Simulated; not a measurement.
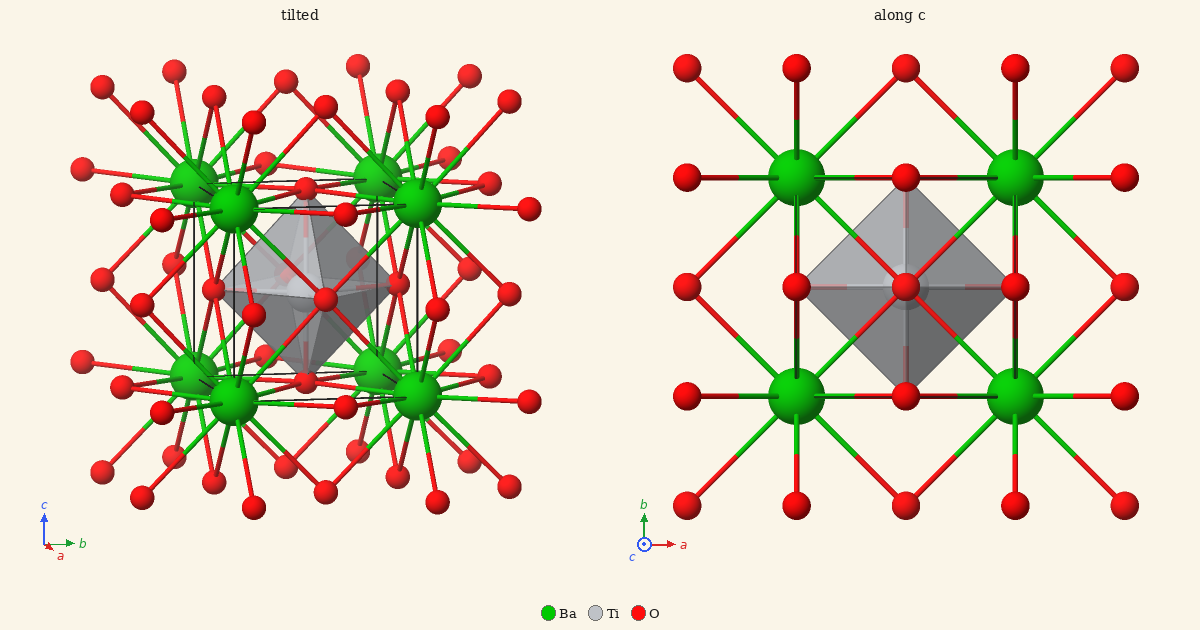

Crystal structure, polyhedral style, seen slightly off an axis and along the c axis. The box is the conventional unit cell; atoms on or close to its faces, edges and corners are drawn wherever they repeat. Some neighbours outside the box are added.

BaTiO$_{3}$, space group P4mm (No. 99), a = 3.878 Å, b = 3.878 Å, c = 4.015 Å, α = 90.00°, β = 90.00°, γ = 90.00°. The structure comes from a structure as deposited in the Crystallography Open Database. The cell was then strained or its atoms displaced on purpose. The program was used for an electronic-structure calculation on it.

This one geometry was computed with an electronic-structure code (DFT, plane waves, PAW) at three levels of theory: HSE06, r2SCAN and PBE. It was relaxed with r2SCAN and then strained.

Which level gives the highest pressure at this volume, and what does that say about its equilibrium volume?

Highest: PBE (15.5 GPa), which points to the largest equilibrium volume. Lowest, with the smallest volume: HSE06 (10.0 GPa). Levels within 0.5 GPa of each other can't be told apart.

How does the band gap change with the level of theory?

PBE: a gap of 1.96 eV, indirect; r2SCAN: a gap of 2.34 eV, indirect; HSE06: a gap of 3.41 eV, indirect.

Collect the results in a table.

| level | cutoff (eV) | k-mesh of the run's cell | gap (eV) | pressure (GPa) |
| --- | --- | --- | --- | --- |
| HSE06 | 420 | 4×4×4 | 3.41 | 10.0 |
| r2SCAN | 500 | 6×6×6 | 2.34 | 12.6 |
| PBE | 420 | 6×6×6 | 1.96 | 15.5 |

Gaps are taken on the k-mesh or band path of each run.

Wall times with 5 atoms in the input: PBE single point, 1.9 s; r2SCAN single point, 4.7 s; HSE06 single point, 31 s. They ran on 4 threads of Arm Neoverse V2. Launch command: `dft run input.yaml --threads 4 --pin off --max-ram 5529MiB --backend cpu --events-out ev --progress --plain --runs-dir out`. The times give a sense of scale, and aren't a controlled comparison. The hosts were shared, so the times are rough. The program was a development build.
